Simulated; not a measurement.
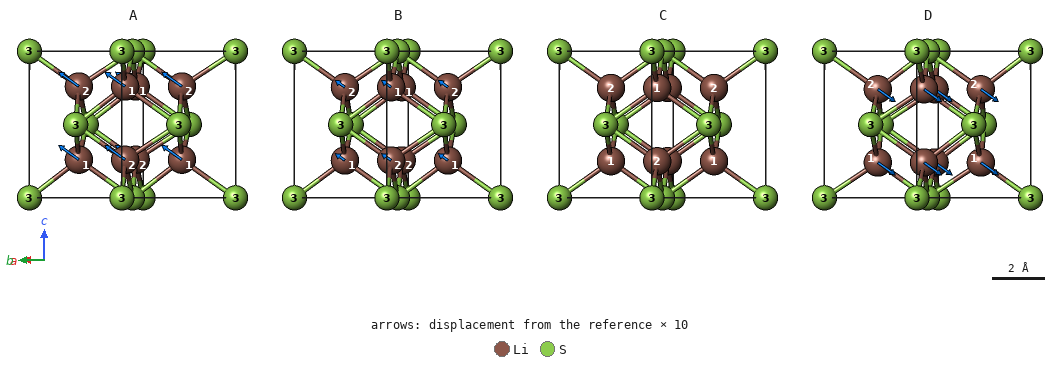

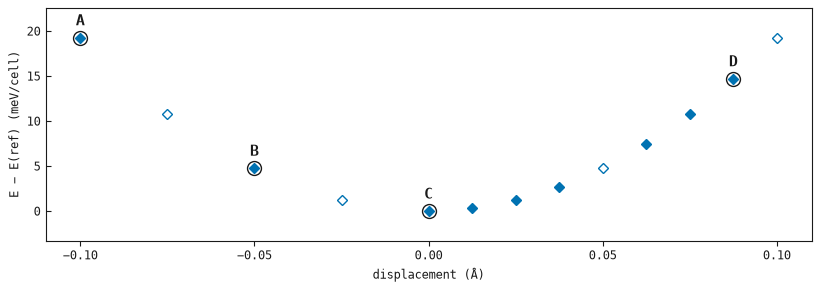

Crystalline Li2S (Fm-3m): the whole Li sublattice is shifted rigidly, towards the nearest copy of atom 3 (S) at 2.472 Å, all else fixed. The lettered frames are marked on the plot. Hollow markers are points alike by symmetry, not computed again. The picture is a ball-and-stick view of the conventional cell (4 times the calculation's cell), seen from a free direction. Blue arrows: displacements from the reference. Lengths and directions refer to the drawn axes.

All numbers below come from DFT r2SCAN, scalar-relativistic, plane waves, PAW. (plane-wave cutoff 500 eV; k-point mesh 8 × 8 × 8; occupations gaussian; smearing width 0.05 eV; no spin polarisation). Energies (free energies at the smearing named) are counted from the cell as listed in its source, which wasn't relaxed.

Question: Describe the profile.

Answer: The lowest computed point lies at the displacement 0.00 Å (0.0 meV/cell). A fit over the points gives a curvature at zero of about 3.8 eV/Å² per cell. The well is symmetric. At the highest point the shortest interatomic distance is 2.37 Å, against 2.47 Å in the reference. The distortion takes the space group from Fm-3m to R3m.

The computed points:

| displacement (Å) | E − E(ref) (meV/cell) |
| --- | --- |
| −0.1000 | 19.3 |
| −0.0750 | 10.8 |
| −0.0500 | 4.8 |
| −0.0250 | 1.2 |
| 0.0000 | 0.0 |
| 0.0125 | 0.3 |
| 0.0250 | 1.2 |
| 0.0375 | 2.7 |
| 0.0500 | 4.8 |
| 0.0625 | 7.5 |
| 0.0750 | 10.8 |
| 0.0875 | 14.7 |
| 0.1000 | 19.3 |

Points that are alike by symmetry were computed once.

Run times: 9 of the runs behind this (r2SCAN single point; inputs of 3 atoms) took 2.3 to 8.8 s of wall time each (median 6.5 s), on one thread of Arm Neoverse V2. Launch command: `dft run input.yaml --threads 1 --pin off --max-ram 2560MiB --backend cpu --events-out ev --progress --plain --runs-dir out`. The hosts were shared with other jobs. The program was a development build.
